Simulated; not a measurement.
## Electronic structure of SnO2 in real space

Input

```
crystal:
  lattice:
    - [-4.7892441572, 5.8241797358, 5.3055797788]
    - [-4.7892441572, -5.8241797358, -5.3055797788]
    - [4.7892441572, -5.8241797358, 5.3055797788]
  atoms:
    - { symbol: Sn, position: [0.625, 0.9174158539, 0.0424158539] }
    - { symbol: Sn, position: [0.125, 0.9174158539, 0.5424158539] }
    - { symbol: Sn, position: [0.125, 0.4174158539, 0.0424158539] }
    - { symbol: Sn, position: [0.625, 0.4174158539, 0.5424158539] }
    - { symbol: Sn, position: [0.125, 0.5825841461, 0.7075841461] }
    - { symbol: Sn, position: [0.625, 0.5825841461, 0.2075841461] }
    - { symbol: Sn, position: [0.625, 0.0825841461, 0.7075841461] }
    - { symbol: Sn, position: [0.125, 0.0825841461, 0.2075841461] }
    - { symbol: Sn, position: [0.375, 0.0825841461, 0.9575841461] }
    - { symbol: Sn, position: [0.875, 0.0825841461, 0.4575841461] }
    - { symbol: Sn, position: [0.875, 0.5825841461, 0.9575841461] }
    - { symbol: Sn, position: [0.375, 0.5825841461, 0.4575841461] }
    - { symbol: Sn, position: [0.375, 0.9174158539, 0.2924158539] }
    - { symbol: Sn, position: [0.875, 0.9174158539, 0.7924158539] }
    - { symbol: Sn, position: [0.875, 0.4174158539, 0.2924158539] }
    - { symbol: Sn, position: [0.375, 0.4174158539, 0.7924158539] }
    - { symbol: O, position: [0.1740172964, 0.8313977876, 0.7355526699] }
    - { symbol: O, position: [0.6740172964, 0.8313977876, 0.2355526699] }
    - { symbol: O, position: [0.6740172964, 0.3313977876, 0.7355526699] }
    - { symbol: O, position: [0.1740172964, 0.3313977876, 0.2355526699] }
    - { symbol: O, position: [0.8458451178, 0.9384646265, 0.0144473301] }
    - { symbol: O, position: [0.3458451178, 0.9384646265, 0.5144473301] }
    - { symbol: O, position: [0.3458451178, 0.4384646265, 0.0144473301] }
    - { symbol: O, position: [0.8458451178, 0.4384646265, 0.5144473301] }
    - { symbol: O, position: [0.4041548822, 0.6686022124, 0.8426195087] }
    - { symbol: O, position: [0.9041548822, 0.6686022124, 0.3426195087] }
    - { symbol: O, position: [0.9041548822, 0.1686022124, 0.8426195087] }
    - { symbol: O, position: [0.4041548822, 0.1686022124, 0.3426195087] }
    - { symbol: O, position: [0.5759827036, 0.0615353735, 0.9073804913] }
    - { symbol: O, position: [0.0759827036, 0.0615353735, 0.4073804913] }
    - { symbol: O, position: [0.0759827036, 0.5615353735, 0.9073804913] }
    - { symbol: O, position: [0.5759827036, 0.5615353735, 0.4073804913] }
    - { symbol: O, position: [0.4240172964, 0.9384646265, 0.0926195087] }
    - { symbol: O, position: [0.9240172964, 0.9384646265, 0.5926195087] }
    - { symbol: O, position: [0.9240172964, 0.4384646265, 0.0926195087] }
    - { symbol: O, position: [0.4240172964, 0.4384646265, 0.5926195087] }
    - { symbol: O, position: [0.5958451178, 0.3313977876, 0.1573804913] }
    - { symbol: O, position: [0.0958451178, 0.3313977876, 0.6573804913] }
    - { symbol: O, position: [0.0958451178, 0.8313977876, 0.1573804913] }
    - { symbol: O, position: [0.5958451178, 0.8313977876, 0.6573804913] }
    - { symbol: O, position: [0.1541548822, 0.0615353735, 0.9855526699] }
    - { symbol: O, position: [0.6541548822, 0.0615353735, 0.4855526699] }
    - { symbol: O, position: [0.6541548822, 0.5615353735, 0.9855526699] }
    - { symbol: O, position: [0.1541548822, 0.5615353735, 0.4855526699] }
    - { symbol: O, position: [0.8259827036, 0.1686022124, 0.2644473301] }
    - { symbol: O, position: [0.3259827036, 0.1686022124, 0.7644473301] }
    - { symbol: O, position: [0.3259827036, 0.6686022124, 0.2644473301] }
    - { symbol: O, position: [0.8259827036, 0.6686022124, 0.7644473301] }
basis:
  ecutwfc: 420
  xc_grid: 2
kpoints:
  mp_grid: { grid: [2, 2, 2], shift: [0.5, 0.5, 0.5] }
hamiltonian:
  xc: pbe
scf:
  occupations: { method: gaussian, width: 0.01 }
output:
  forces: true
  stress: true
  eigenvalues: true
  write_density: true
  write_potential: true
  elf: true
  volumetric_format: npy
```

Command:

```sh
dft run input.yaml --threads 4 --pin off --max-ram 10240MiB --backend cpu --events-out ev --progress --plain --runs-dir out
```

Space group Pbcn; a cell that goes back to a database of computed crystals (as listed there, or changed since), not necessarily the ambient phase.

Method: DFT PBE, scalar-relativistic, plane waves, PAW.

The density is the valence pseudo-density of a PAW calculation; it isn't the true density close to the nuclei.

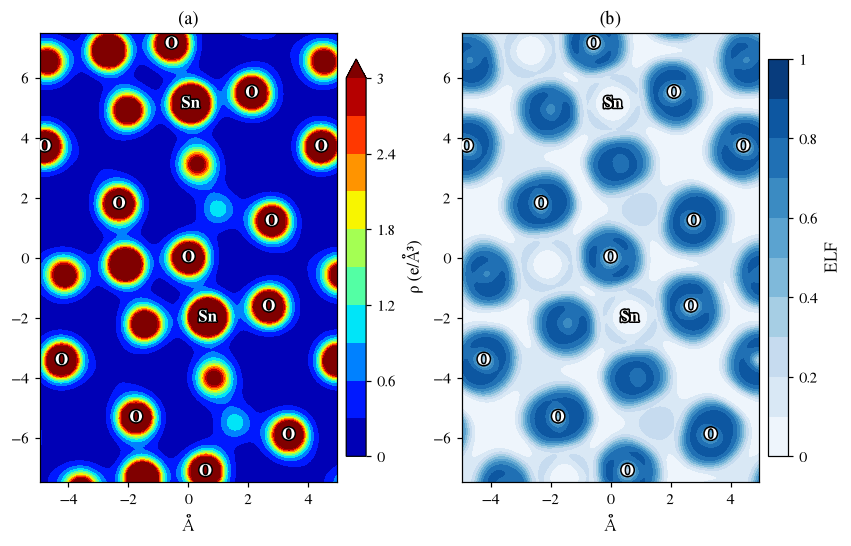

Figure 1. (a) valence electron density; (b) electron localisation function on the (011) plane of the calculation cell.

Interpret the plot.

The plane passes through Sn and O nuclei.
Atoms just off the plane (Sn, 0.3 Å away and O, 0.3 Å away) can leave unmarked features too.
Sn–O (2.06 Å): ρ is about 0.66 e/Å³ halfway; the ELF peaks at about 0.80 in the valence shell of O, 0.6 Å from its nucleus, and is about 0.25 at the midpoint; no shared electron pair shows on this line.
Between the atoms the lowest density in this plane is 0.02 e/Å³.
The ELF also peaks beside O, away from the bonds: lone-pair regions.

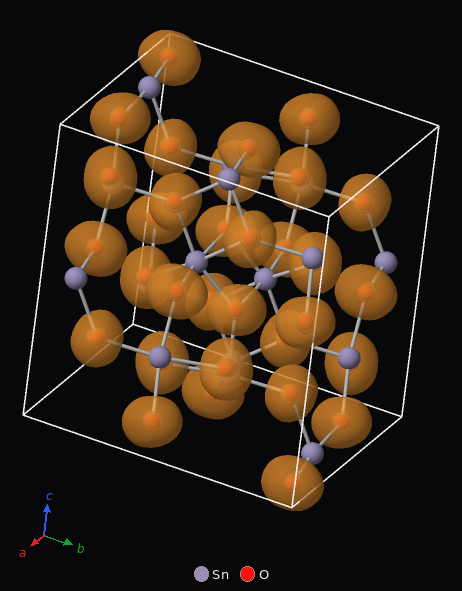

Figure 2. Isosurface of the electron localisation function at 0.65 (orange), seen slightly off an axis. Core shells and regions of very low density are left out. Sticks mark near contacts.

Where are the electrons localised?

At this value the surface marks out 32 regions wrapped around O (the valence shell of each), counted in one cell of 48 atoms. Any copies at cell faces, edges or corners count once. Profiles from the grid: Sn–O (2.14 Å): the ELF peaks at about 0.85 in the valence shell of O, 0.6 Å from its nucleus, and is about 0.25 at the midpoint: no shared electron pair shows on this line.

Does the calculation give a band gap?

It is gapped, with a Kohn–Sham gap of 2.1 eV on the k-point mesh (the band edges may lie off the mesh, which would make the gap smaller).

Run time: a run of the PBE single point behind this (48 atoms in its input) took 9 s (wall time) on 4 threads of Intel Xeon 6975P-C (Granite Rapids), with a peak memory of 2.8 GiB. The host was shared with other jobs. The program was a development build.
